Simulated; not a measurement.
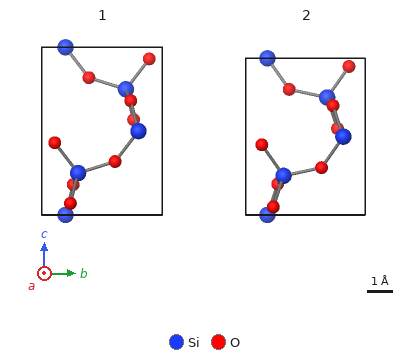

Two geometries of solid SiO$_{2}$ (set up in P4_32_12), drawn at one scale. One is the start of a relaxation, the other its converged end. A ball-and-stick model of the cell of the calculation, seen along the a axis.

Computed with an electronic-structure code, DFT r2SCAN, scalar-relativistic, plane waves, PAW. (plane-wave cutoff 500 eV; k-point mesh 6 × 6 × 4; occupations gaussian; smearing width 0.02 eV; no spin polarisation; cell and atoms relaxed; force threshold 0.005 eV/Å; at most 80 steps)

**Which of the two is the end point?**

Structure 1 is the relaxed one. After 5 accepted moves (6 points after the start) the energy has fallen by 0.127 eV per cell of the calculation. Largest force component: 0.17 eV/Å at the start, 0.00084 eV/Å at the end. The pressure goes from −1.24 to 0.00 GPa. The SCF was repeated once at an unchanged geometry on a basis and grid sized afresh for the cell, which shifted the energy by 4.5 meV per cell of the calculation at most. The largest moves relative to the cell, 0.18 Å, are those of O atoms. By element the largest moves are O 0.18 Å, Si 0.11 Å. The volume changes by +9.2 %, with a = b 4.933 → 4.983 Å (+1.0 %), c 6.465 → 6.920 Å (+7.0 %). Among the contacts that change: O–Si 1.621 → 1.612 Å. Bond angles that change, for instance: Si–O–Si 137.7° → 145.2°, O–Si–O 109.5° → 111.6°. The space group stays P4_32_12 (No. 96).

A run of the r2SCAN cell relaxation behind this (12 atoms in its input) took 75 s (wall time) on 2 threads of Intel Xeon 6975P-C (Granite Rapids), with a peak memory of 0.83 GiB. The command was `dft run input.yaml --threads 2 --pin off --max-ram 5120MiB --backend cpu --events-out ev --progress --plain --runs-dir out`. The host was shared, and the program was a development build.
